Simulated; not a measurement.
System: Ga2O3.

Input

```
crystal:
  lattice:
    - [1.410195, -4.697196, 0.0]
    - [1.410195, 4.697196, 0.0]
    - [0.0, 0.0, 7.284028]
  atoms:
    - { symbol: Ga, position: [0.248024, 0.751976, 0.75] }
    - { symbol: Ga, position: [0.751976, 0.248024, 0.25] }
    - { symbol: Ga, position: [0.0, 0.0, 0.0] }
    - { symbol: Ga, position: [0.0, 0.0, 0.5] }
    - { symbol: O, position: [0.363125, 0.636875, 0.425233] }
    - { symbol: O, position: [0.636875, 0.363125, 0.574767] }
    - { symbol: O, position: [0.636875, 0.363125, 0.925233] }
    - { symbol: O, position: [0.363125, 0.636875, 0.074767] }
    - { symbol: O, position: [0.107034, 0.892966, 0.25] }
    - { symbol: O, position: [0.892966, 0.107034, 0.75] }
basis:
  ecutwfc: 420
kpoints:
  mp_grid: { grid: [10, 10, 4] }
hamiltonian:
  xc: pbesol
scf:
  occupations: { method: gaussian, width: 0.02 }
output:
  forces: true
  stress: true
  eigenvalues: true
  write_density: true
  write_potential: true
  elf: true
  volumetric_format: npy
relax:
  adjacent_minimum: "off"
  f_tol: 0.005
  max_steps: 80
  cell: { stress_tol: 0.05 }
```

Command:

```sh
dft run input.yaml --threads 2 --pin off --max-ram 5120MiB --backend cpu --events-out ev --progress --plain --runs-dir out
```

Below, planes, directions and counts refer to the conventional cell (a = 2.79 Å, b = 9.28 Å, c = 7.15 Å, α = 90.00°, β = 90.00°, γ = 90.00°).

The fields are those of the run's last geometry, not of the input's.

Space group Cmcm; a cell that goes back to a database of computed crystals (as listed there, or changed since), not necessarily the ambient phase.

Theory: DFT PBEsol, scalar-relativistic, plane waves, PAW.

What will maps of the valence pseudo-density and electron localisation function show?

Ga–O (2.04 Å): ρ at the midpoint is about 0.55 e/Å³; the ELF peaks at about 0.85 in the valence shell of O, 0.6 Å from its nucleus, and is about 0.30 at the midpoint.

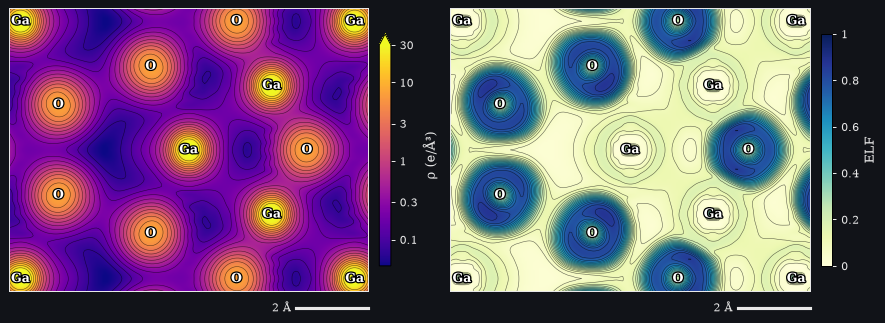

Computed valence pseudo-density and electron localisation function on the (100) plane of the conventional cell, in this order. 

In a PAW calculation such maps are meaningful between the atoms, not at the nuclei.

Timing: the PBEsol cell relaxation behind this (10 atoms in its input) took 2.7 min on 2 threads of Arm Neoverse V1, with a peak memory of 0.67 GiB. The host was shared, so the time is rough. The program was a development build.
